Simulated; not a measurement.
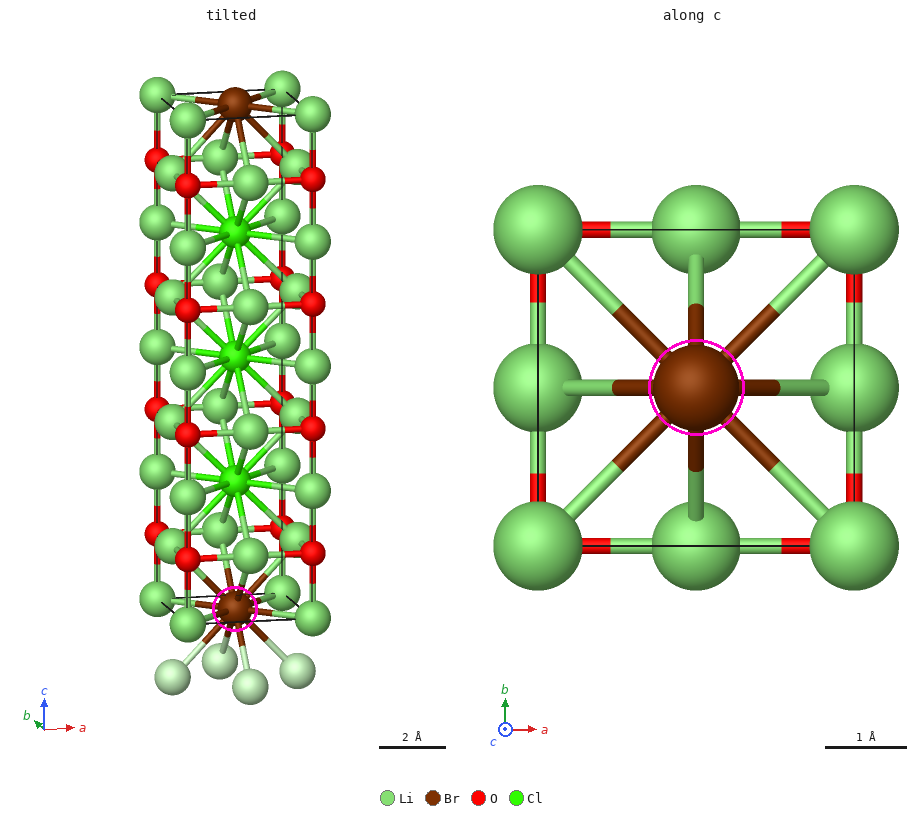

An orthographic ball-and-stick view of the structure, slightly off an axis and along the c axis. Atoms at the boundary of the conventional unit cell (the box) are drawn once for each face, edge or corner they touch. The neighbours of the ringed atom that lie outside the box are added in fainter colours.

Cell parameters: a = 3.911 Å, b = 3.911 Å, c = 15.657 Å, α = 90.00°, β = 90.00°, γ = 90.00°.

Bond cut-offs: Br–Li up to 3.22 Å, Cl–Li up to 2.99 Å, Li–O up to 2.46 Å (cut-off distances).

> Find the formula by counting the atoms in the cell.

Li$_{12}$BrCl$_{3}$O$_{4}$. The cell holds 12 Li, 1 Br, 3 Cl, 4 O, counting shared atoms by their share.

> Identify the circled atom and its coordination.

It is the only bromine atom in the cell, bonded to twelve Li in a cuboctahedral arrangement at about 2.8 Å.

> What space-group symmetry does the structure have?

P4/mmm (No. 123).

> Which atoms are bonded to Cl?

Each Cl has twelve Li in a cuboctahedral arrangement at about 2.7 Å.

> What is the topology of the bonding, in broad terms?

The bonds build a three-dimensional framework.

It goes back to a structure based on an entry of the Crystallography Open Database. What is shown is the relaxed result from DFT PBE, scalar-relativistic, plane waves, PAW.

Run time: the PBE cell relaxation behind this (20 atoms in its input) took 81 s of wall time on 2 threads of Intel Xeon 6975P-C (Granite Rapids), with a peak memory of 0.83 GiB. Launch command: `dft run input.yaml --threads 2 --pin off --max-ram 5120MiB --backend cpu --events-out ev --progress --plain --runs-dir out`. The host was shared, so the time is rough. The program was a development build.
